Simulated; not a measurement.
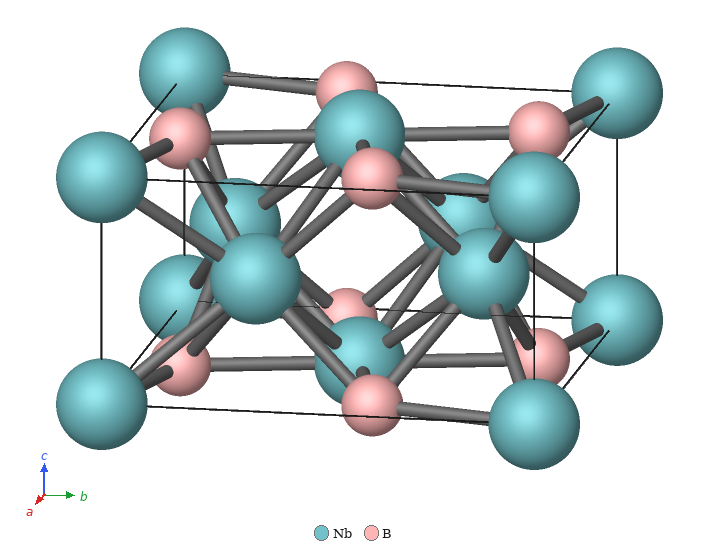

The image is a ball-and-stick drawing of a crystal, viewed slightly off an axis. The parallelepiped is the conventional unit cell. Cell: a = 6.22 Å, b = 6.22 Å, c = 3.30 Å, α = 90.00°, β = 90.00°, γ = 90.00°.

The structure comes from a structure listed in the Materials Project. Earlier steps of the study may have refined or changed the cell and positions. A calculation with the program used it as input.

Question: Summary of the structure:

Answer: The stoichiometry is Nb$_{3}$B$_{2}$. The lattice is primitive tetragonal and the space group P4/mbm (No. 127). The cell comprises 2 formula units: 6 Nb, 4 B. Around each B lie eight Nb and one B (about 2.5 Å to Nb, 1.9 Å to B). Nb takes two kinds of site: 2a with eight Nb and four B (about 2.8 Å to Nb, 2.5 Å to B); 4h with six B and four Nb (about 2.5 Å to B, 2.8 Å to Nb). Some metal-metal contacts may not be counted. The bonds build a three-dimensional framework.

Method used: unnamed code, DFT PBE, scalar-relativistic, plane waves, PAW. It ran with a cutoff energy of 420 eV, k-point mesh 6×6×12, Gaussian smearing of 0.1 eV, no spin polarisation.

Question: Classify it as metallic or gapped, with the value.

Answer: No gap: in this calculation bands cross the Fermi level.

Question: List the Bader charges.

Answer: Nb +0.52 to +0.94 e; B -1.20 e.

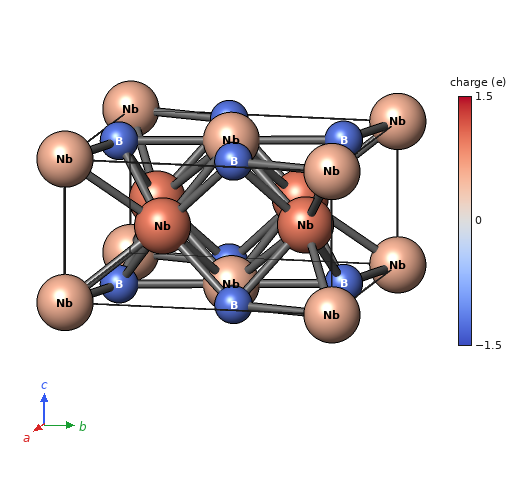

The atoms coloured by those charges. The run's cell of 10 atoms is drawn.

Question: Can this geometry be taken as optimised?

Answer: Yes. All forces vanish to within 0.01 eV/Å. The pressure is 0.0 GPa, close to zero.

Time and hardware: the PBE single point behind this (10 atoms in its input) took 1.8 min of wall time on one thread of Intel Xeon 6975P-C (Granite Rapids), with a peak memory of 0.96 GiB. The command was `dft run input.yaml --threads 1 --pin off --max-ram 2560MiB --backend cpu --events-out ev --progress --plain --runs-dir out`. The host was shared, and the program was a development build.
